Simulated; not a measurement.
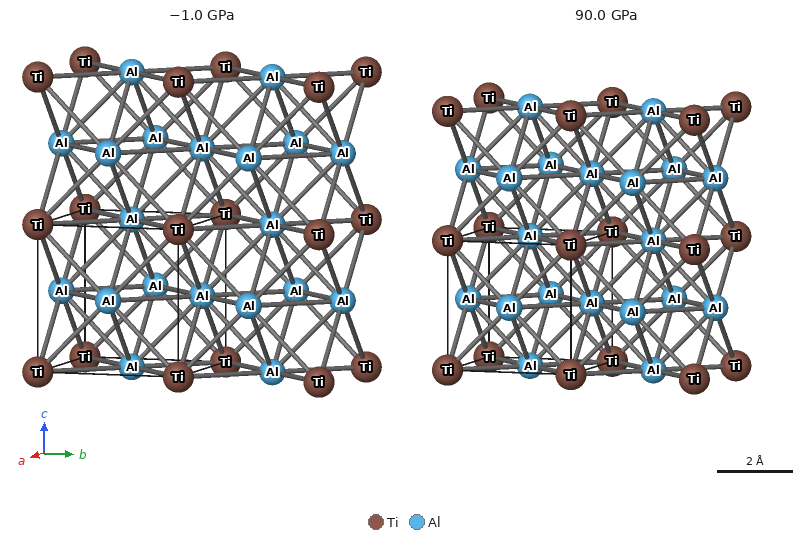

Crystalline TiAl$_{3}$ (set up in Pm-3m), relaxed (cell and atoms) at several target pressures. The picture shows the first and the last member. The picture is a ball-and-stick view of the cell of the calculation, repeated 1 × 2 × 2 with one cell outlined, seen slightly off an axis.

Computed with an electronic-structure code: DFT PBEsol, scalar-relativistic, plane waves, PAW. Set-up: plane-wave cutoff 420 eV; k-point mesh 10 × 10 × 10 at −1.0 to 12.0, 12 × 12 × 12 at 25.0 to 90.0 GPa; occupations gaussian; smearing width 0.1 eV; no spin polarisation; cell and atoms relaxed; force threshold 0.008 eV/Å.

```
pressure (GPa)  volume (Å³/atom)  a (Å)
          −1.0            15.539  3.961
           0.0            15.388  3.948
           1.0            15.257  3.937
           4.0                 ?      ?
          12.0            14.074  3.833
          25.0            13.089  3.741
          50.0            11.806  3.615
          90.0            10.502  3.476
```

One row is withheld. What does the calculation give there?

Murnaghan's form V = V₀(1 + B′P/B₀)^(−1/B′), with V₀ = 15.388 Å³ from the row at zero pressure, fits the other rows with B₀ = 116 GPa and B′ = 3.36 (largest miss 0.018 Å³). At 4.0 GPa it gives 15.388 × (1 + 3.36 × 4.0/116)^(−1/3.36) = 14.894 Å³ per atom. The calculation gives 14.876 Å³/atom (a = 3.904 Å). The estimate is 0.018 Å³/atom too high. From the first member to the last: Al–Al 2.801 → 2.458 Å, Al–Ti 2.801 → 2.458 Å.

The whole series:

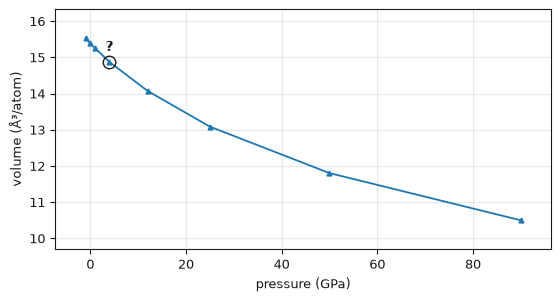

Whether another phase lies lower wasn't checked.

Cost: 8 of the runs behind this (inputs of 4 atoms) needed 7.2 to 19 s of wall time each (median 10 s), on one thread of Arm Neoverse V2 or Intel Xeon 6975P-C (Granite Rapids). For example: PBEsol cell relaxation, 7.2 s. Launch command: `dft run input.yaml --threads 1 --pin off --max-ram 2560MiB --backend cpu --events-out ev --progress --plain --runs-dir out`. The hosts were shared with other jobs. The program was a development build.
